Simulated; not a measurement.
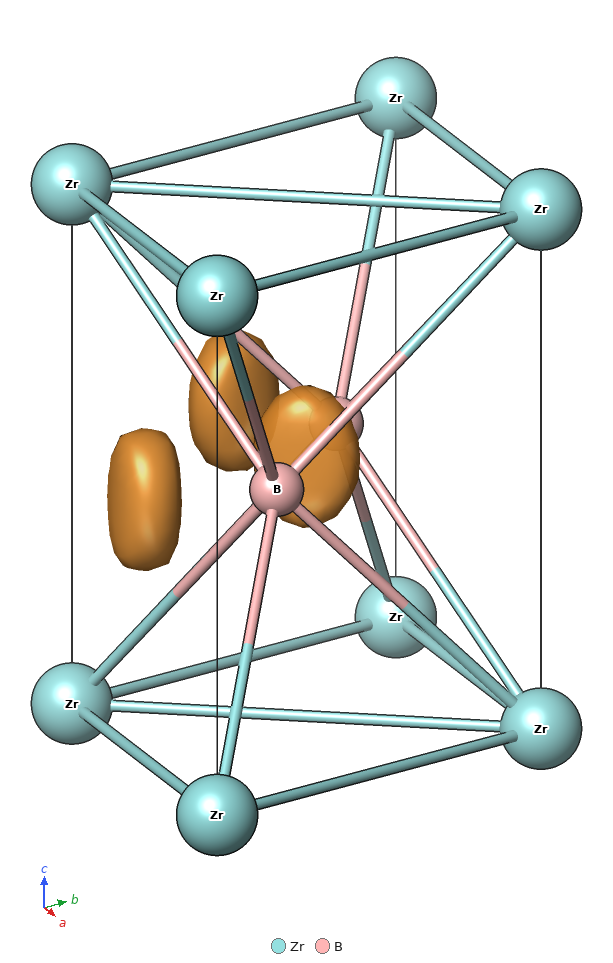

*ZrB₂. Isosurface of the electron localisation function at 0.8 (orange), seen slightly off an axis. Only the valence region is drawn (cores and ρ < 0.01 e/Å³ removed). Sticks mark near contacts.*

Space group P6/mmm; computed pressure about 4 GPa in this cell.

These are results of Kohn-Sham DFT of a periodic cell, revPBE, built-in PAW, not measurements.

In a PAW calculation such maps are meaningful between the atoms, not at the nuclei.

Input

```
crystal:
  lattice:
    - [3.17, 0.0, 0.0]
    - [-1.585, 2.74530053, 0.0]
    - [0.0, 0.0, 3.533]
  atoms:
    - { symbol: Zr, position: [0.0, 0.0, 0.0] }
    - { symbol: B, position: [0.6666666667, 0.3333333333, 0.5] }
    - { symbol: B, position: [0.3333333333, 0.6666666667, 0.5] }
hamiltonian:
  xc: revpbe
  pseudopotentials: { kind: paw }
kpoints:
  mp_grid: { grid: [10, 10, 8] }
  band_path:
    path:
      - [[0.0, 0.0, 0.0], [0.5, 0.0, 0.0], [0.3333333333, 0.3333333333, 0.0], [0.0, 0.0, 0.0], [0.0, 0.0, 0.5], [0.5, 0.0, 0.5], [0.3333333333, 0.3333333333, 0.5], [0.0, 0.0, 0.5]]
      - [[0.5, 0.0, 0.5], [0.5, 0.0, 0.0]]
      - [[0.3333333333, 0.3333333333, 0.0], [0.3333333333, 0.3333333333, 0.5]]
    npoints: 14
scf:
  occupations: { method: fermi_dirac, width: 0.05 }
  n_extra_bands: 7
output:
  forces: true
  stress: true
  eigenvalues: true
  fatbands: true
  write_density: true
  write_potential: true
  elf: true
  volumetric_format: npy
```

Run with:

```sh
dft run input.yaml --threads 2 --pin off --max-ram 5632MiB --backend cpu --events-out ev --progress --plain --runs-dir out
```

Below, planes, directions and counts refer to the conventional cell (a = 3.17 Å, b = 3.17 Å, c = 3.53 Å, α = 90.00°, β = 90.00°, γ = 120.00°).

Q: Where are the electrons localised?

A: At this value the surface marks out three regions between bonded B–B atoms, counted in one cell of 3 atoms. Regions shared between cells count once.

Values along some short contacts:
B–B (1.83 Å): the ELF peaks at about 0.85 between the atoms. Zr–B (2.54 Å): the ELF peaks at about 0.60 in the valence shell of B, 0.8 Å from its nucleus, and is about 0.15 at the midpoint.

Q: Does the calculation give a band gap?

A: It is metallic or semimetallic at this level of theory: no gap opens.

Time and hardware: the revPBE band structure behind this (3 atoms in its input) took 5.2 s of wall time on 2 threads of Intel Xeon at 2.7 GHz, with a peak memory of 0.37 GiB. The host was shared, and the program was a development build.
